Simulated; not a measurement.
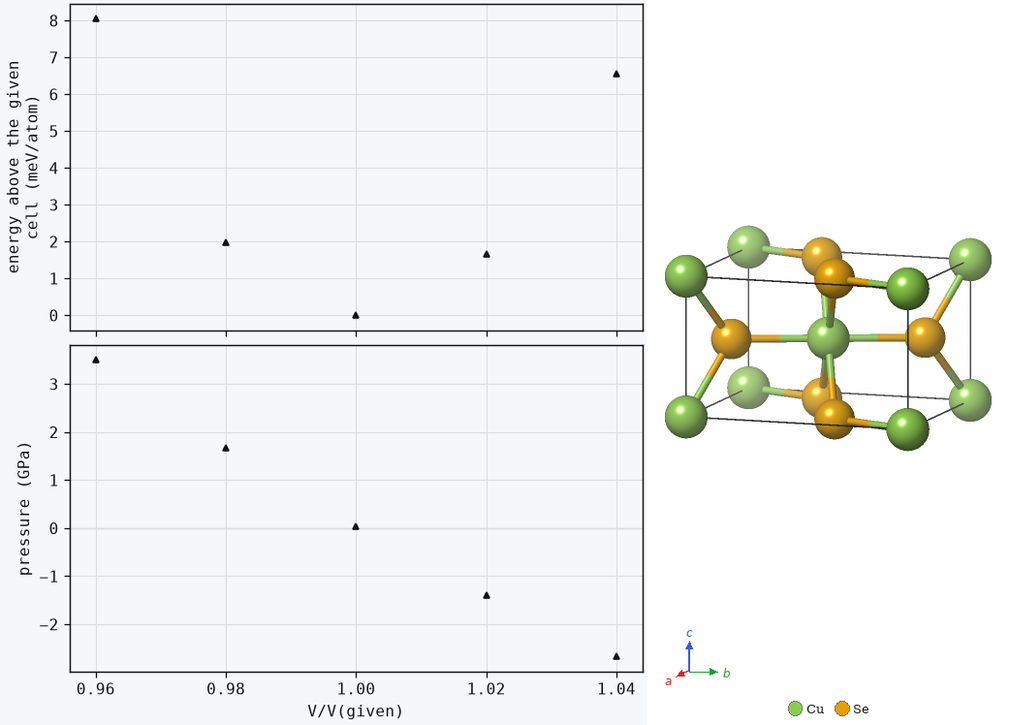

Energy above the given cell and pressure against V/V(given) for CuSe₂, space group Pnnm (No. 58). The conventional cell is drawn beside the plot.

V(given) is 19.03 Å³/atom.

The energy above the given cell is 8.05 meV/atom at V/V(given) 0.96 and 6.55 meV/atom at 1.04; the lowest computed point is at V/V(given) 1.00 (0.00 meV/atom), and no other minimum shows among the points. The pressure falls from 3.50 GPa at V/V(given) 0.96 to −2.67 GPa at 1.04, and changes sign near 1.00. The bulk modulus is 76.3 GPa. The bulk modulus pressure slope is 5.19. The gap on the k mesh is 0 eV.

How it was computed, with an electronic-structure code: plane-wave density functional theory, PAW datasets, Gaussian smearing 0.05 eV: equation of state, the given zero-pressure cell scaled in volume with shape and atoms relaxed (as far as symmetry leaves them free). Level: PBE with D3(BJ), collinear spin. The state reached is without moments.

- exact exchange fraction: 0
- fraction rule: fixed
- exchange screening: 0 1/Å
- wave cutoff: 420 eV
- k mesh: 6×4×6

Cell as given: a = 4.969 Å, b = 6.150 Å, c = 3.736 Å, α = 90.00°, β = 90.00°, γ = 90.00°; 6 atoms.

Keep in mind: in some of the runs the starting moments died away.

Time and hardware: 5 of the runs behind this (inputs of 6 atoms) took 44 to 47 s of wall time each (median 45 s), on 4 threads of Arm Neoverse V2. Launch command: `dft run input.yaml --threads 4 --pin off --max-ram 8192MiB --backend cpu --events-out ev --progress --plain --runs-dir out`. The hosts were shared, and the program was a development build.
